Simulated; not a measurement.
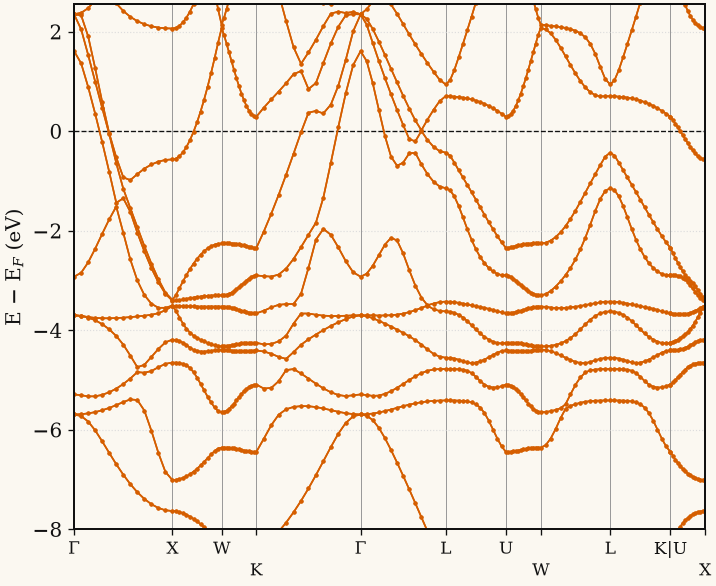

Band structure of fluorite-type PtSn$_{2}$, space group Fm-3m, 3 atoms in the primitive cell (cubic a = 6.425 Å). Level of theory: PBE, built-in PAW, spin-orbit coupling, no magnetisation, 5×5×5 k mesh, 420 eV cutoff, Fermi-Dirac smearing of 0.05 eV. Energies are counted from the Fermi level.

A metal: bands cross the Fermi level along this path. At X the nearest levels lie 0.56 eV below and 2.06 eV above the Fermi level.

The k mesh is thin for a metal, so its Fermi level is uncertain. The cell is at 6 GPa in this functional. Bands are joined in order of energy, so crossings between the computed points show as kinks or gaps.

Timing: a run of the PBE band structure with spin-orbit coupling behind this (3 atoms in its input) took 68 s on one thread of Intel Xeon at 2.3 GHz, with a peak memory of 0.75 GiB. The host was shared, and the program was a development build.
